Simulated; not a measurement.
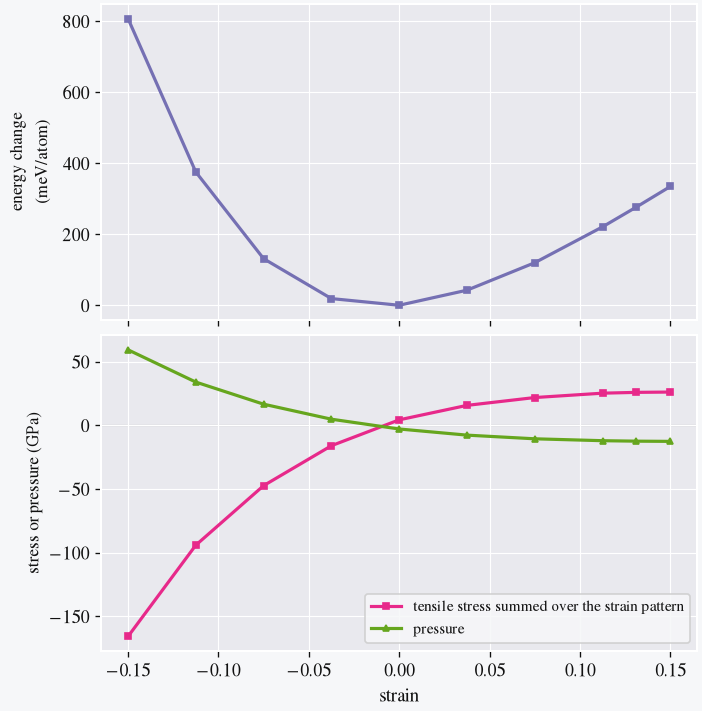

The figure shows the energy change, tensile stress summed over the strain pattern and pressure against strain for Al, space group P6_3/mmc (No. 194).

Cell as given: a = 2.812 Å, b = 2.812 Å, c = 4.867 Å, α = 90.00°, β = 90.00°, γ = 120.00°; 2 atoms.

How it was computed, with an electronic-structure code: homogeneous strain of a crystal along one Voigt pattern with engineering shear, fractional coordinates fixed, by plane-wave density functional theory with PAW datasets, free energies less that of the undisturbed cell, pressure positive in compression; scalar-relativistic. Level: r2SCAN, no spin polarisation.

```csv
setting,value
wave cutoff,500 eV
k mesh,18×18×10
occupations,Gaussian
smearing width,0.15 eV
k shift,"(0, 0, 0) (mesh steps)"
start,as given
strain pattern,"(1, 1, 0, 0, 0, 0) (xx yy zz yz xz xy with engineering shear)"
```

The numbers behind the figure:

| strain | energy change (meV/atom) | tensile stress summed over the strain pattern (GPa) | pressure (GPa) |
| --- | --- | --- | --- |
| −0.1500 | 807 | −166 | 59.2 |
| −0.1125 | 375 | −94 | 33.9 |
| −0.0750 | 131 | −47 | 16.5 |
| −0.0375 | 19 | −16 | 4.7 |
| 0.0000 | 0 | 4 | −3.0 |
| 0.0375 | 42 | 16 | −7.8 |
| 0.0750 | 120 | 22 | −10.7 |
| 0.1125 | 221 | 25 | −12.2 |
| 0.1312 | 276 | 26 | −12.5 |
| 0.1500 | 334 | 26 | −12.7 |

Limits of the calculation: reference crystal is not relaxed.

Run times: 10 of the runs behind this (r2SCAN single point; inputs of 2 atoms) took 7.3 to 22 s of wall time each (median 16 s), on one thread of Arm Neoverse V1 or Intel Xeon at 2.5 GHz (Skylake/Cascade Lake). Launch command: `dft run input.yaml --threads 1 --pin off --max-ram 2560MiB --backend cpu --events-out ev --progress --plain --runs-dir out`. The hosts were shared, so the times are rough. The program was a development build.
